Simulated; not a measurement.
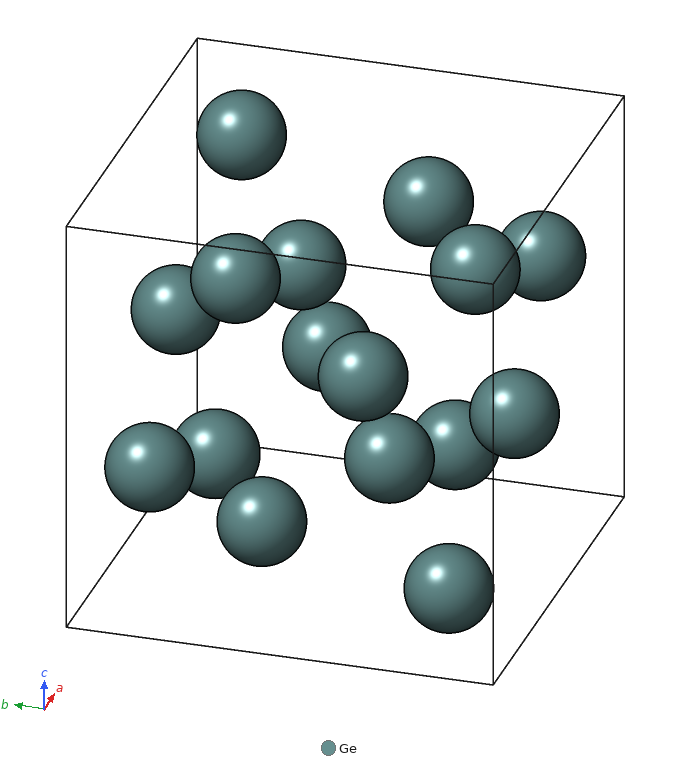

Spheres-only representation of a periodic structure, projected from a general direction. The conventional unit cell is outlined; an atom on or near a face, edge or corner is repeated at each equivalent position.

Ge, space group Ia-3 (No. 206), a = 6.97 Å, b = 6.97 Å, c = 6.97 Å, α = 90.00°, β = 90.00°, γ = 90.00°.

The calculation used DFT r2SCAN, scalar-relativistic, plane waves, PAW, with wavefunction cutoff 500 eV, k-points about 0.16 Å⁻¹ apart, Gaussian smearing of 0.15 eV, no spin polarisation.

> Predict the gap.

No gap: in this calculation bands cross the Fermi level.

> What is the computed pressure?

The computed pressure is 0.0 GPa, close to zero.

The structure was taken from a structure listed in the Materials Project. Earlier steps of the study, as a rule a relaxation of our own, may have changed the cell and positions, so they can lie some per cent off the listed ones. A calculation with the program used it as input.

Timing: the r2SCAN single point behind this (16 atoms in its input) took 4.8 min (wall time) on 2 threads of Intel Xeon at 2.5 GHz (Skylake/Cascade Lake), with a peak memory of 3 GiB. The host was shared, so the time is rough. The program was a development build.
